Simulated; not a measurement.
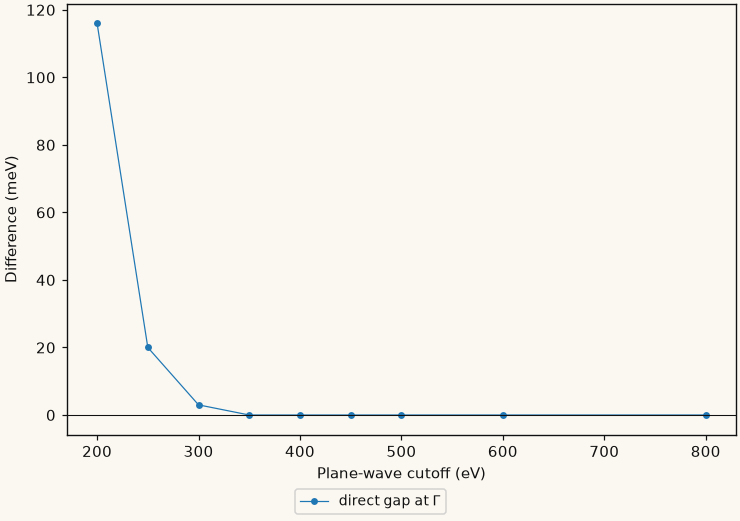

Gaps of rocksalt CsBr, space group Fm-3m (No. 225), 2 atoms in the primitive cell (cubic a = 7.322 Å) as the plane-wave cutoff is raised, all else fixed. The plot shows differences from the last run. Method: PBE0, built-in PAW, no spin polarisation, no spin-orbit coupling, 3×3×3 k mesh, Fermi-Dirac smearing of 0.05 eV.

> Which plane-wave cutoff is enough for 10 meV?

The direct gap at Γ starts +116 meV from the last run and stays within 10 meV of it from 300 eV on.

| plane-wave cutoff | direct gap at Γ (eV) |
| --- | --- |
| 200 eV | 6.300 |
| 250 eV | 6.204 |
| 300 eV | 6.187 |
| 350 eV | 6.184 |
| 400 eV | 6.184 |
| 450 eV | 6.184 |
| 500 eV | 6.184 |
| 600 eV | 6.184 |
| 800 eV | 6.184 |

The k mesh is coarse (spacing up to 0.50 Å⁻¹), so the values aren't converged, least of all with exact exchange. Spin-orbit coupling is left out, which matters for Cs and Br. The PAW data sets were made with another functional. The usual form of CsBr is CsCl-type.

Time and hardware: 9 timed runs behind this took 3.6 to 20 s of wall time each (median 6.7 s), on 2 threads of Arm Neoverse V1. The hosts were shared, so the times are rough. The program was a development build.
